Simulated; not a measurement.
Given this structure:

```
CELL_PARAMETERS angstrom
3.95655 0.00000 0.00000
-1.97827 3.42647 0.00000
0.00000 0.00000 7.49033
ATOMIC_POSITIONS crystal
Hf 0.00000 0.00000 0.00000
Te 0.66667 0.33333 0.76192
Te 0.33333 0.66667 0.23808
```

### What crystal do these data define?

It has the composition HfTe2. The symmetry is that of P-3m1 (No. 164), on a primitive hexagonal lattice. The prototype is cadmium iodide (CdI₂, 1T) type. Counting shared atoms by their share gives 1 Hf, 2 Te, or 3 atoms. The polyhedra are HfTe6 octahedra; they share edges. Around each Hf lie six Te in an octahedral arrangement at 2.90 Å. The coordination shell of Te holds three Hf in a trigonal pyramidal arrangement at 2.90 Å. The contacts within bonding distance build HfTe2 layers parallel to (001).

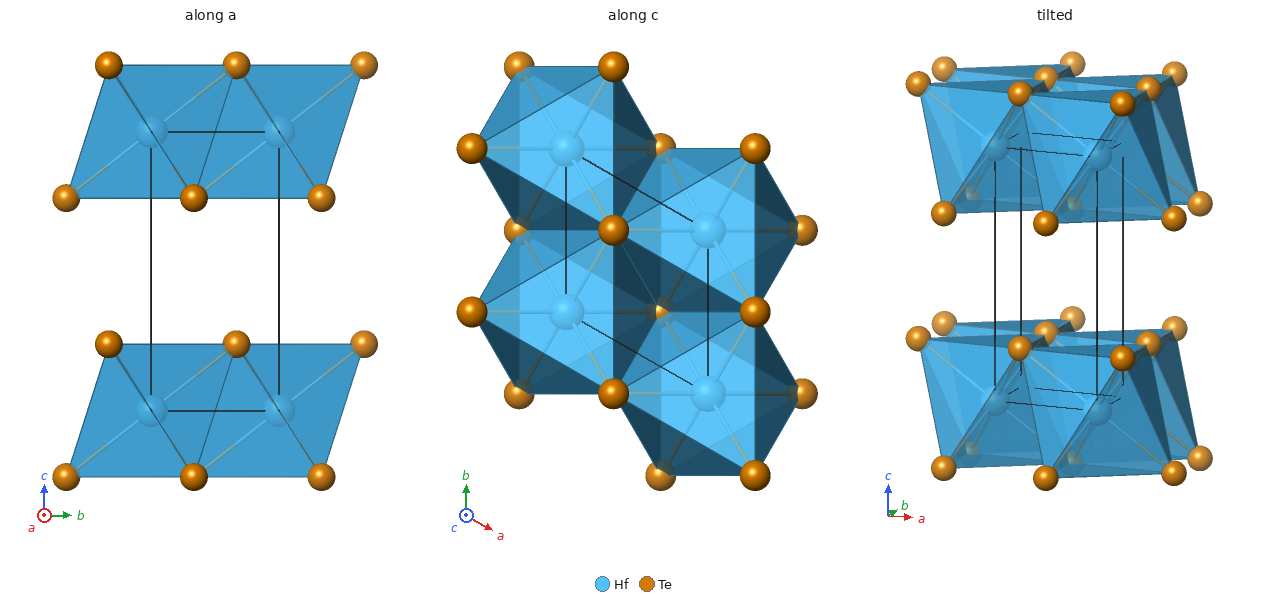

An orthographic polyhedral view of the structure, along the a axis, along the c axis and slightly off an axis. The frame is the conventional unit cell; atoms at its boundary are shown with their periodic copies. Some atoms of the next cells are drawn as well. Colours: hafnium blue, tellurium orange.

Provenance: a structure listed in the Materials Project, with elements exchanged, so it need not be a known form of the compound. The geometry comes from a coarse first relaxation with DFT PBE, scalar-relativistic, plane waves, PAW.

The PBE cell relaxation behind this (3 atoms in its input) took 13 s on one thread of Intel Xeon 6975P-C (Granite Rapids), with a peak memory of 0.46 GiB. The command was `dft run input.yaml --threads 1 --pin off --max-ram 2560MiB --backend cpu --events-out ev --progress --plain --runs-dir out`. The host was shared with other jobs. The program was a development build.
